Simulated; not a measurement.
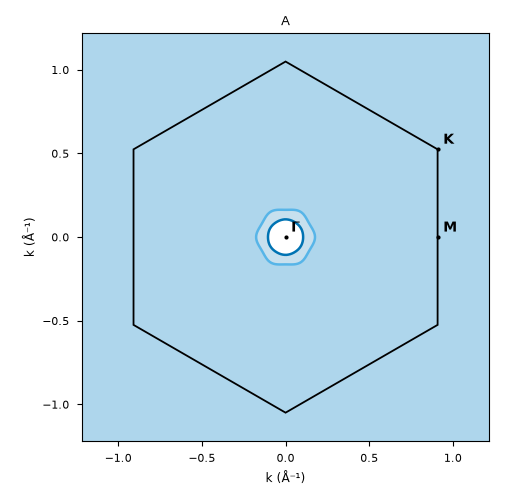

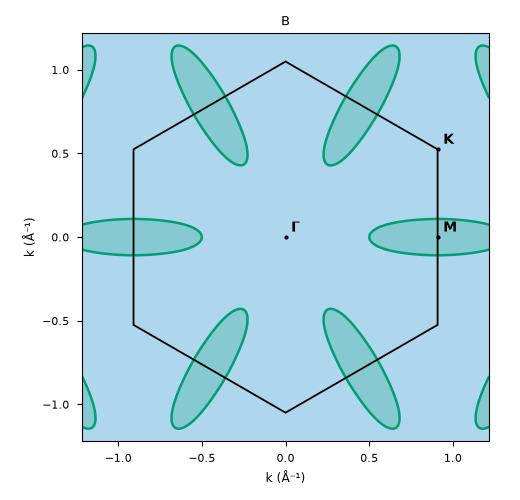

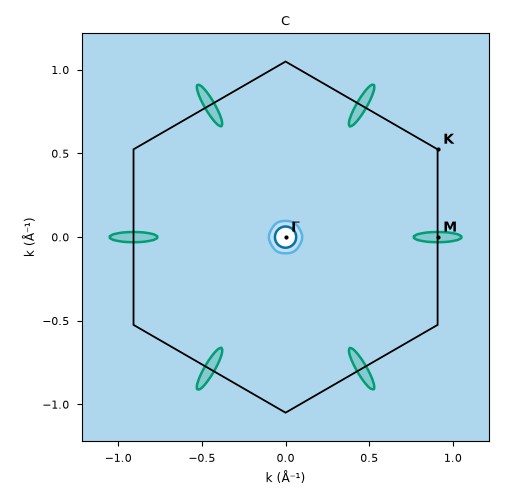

Constant-energy contours of a HfTe₂ monolayer (space group of the slab cell P-3m1) at the Fermi level, 0.25 eV below it and 0.25 eV above it, in shuffled order (rigid bands, one colour a band; states under the level are shaded).

Computed with an electronic-structure code, DFT PBE, scalar-relativistic, plane waves, PAW; levels and slopes on a dense k mesh at the converged density. No spin polarisation. The levels come from a k mesh of 54×54×1 points. Unrelaxed database geometry. The cell comes from a database of computed structures, not from a measurement.

**Order the panels by energy.**

A lies 0.25 eV below, C is the Fermi surface and B lies 0.25 eV above: electron regions grow and hole regions shrink with energy.

Spin-orbit coupling is left out; with Hf and Te it can split, shift or remove sheets. Band 30 ends within 0.03 eV of the Fermi level, so pockets and density of states there aren't settled. Necks and pockets thinner than about two mesh steps aren't resolved, so separate pockets may in truth be joined.

The run behind this (3 atoms in its input) took 2.3 min on one thread of Arm Neoverse V1, with a peak memory of 1.1 GiB. Launch command: `dft run input.yaml --threads 1 --pin off --max-ram 3072MiB --backend cpu --events-out ev --progress --plain --runs-dir out`. The host was shared, and the program was a development build.
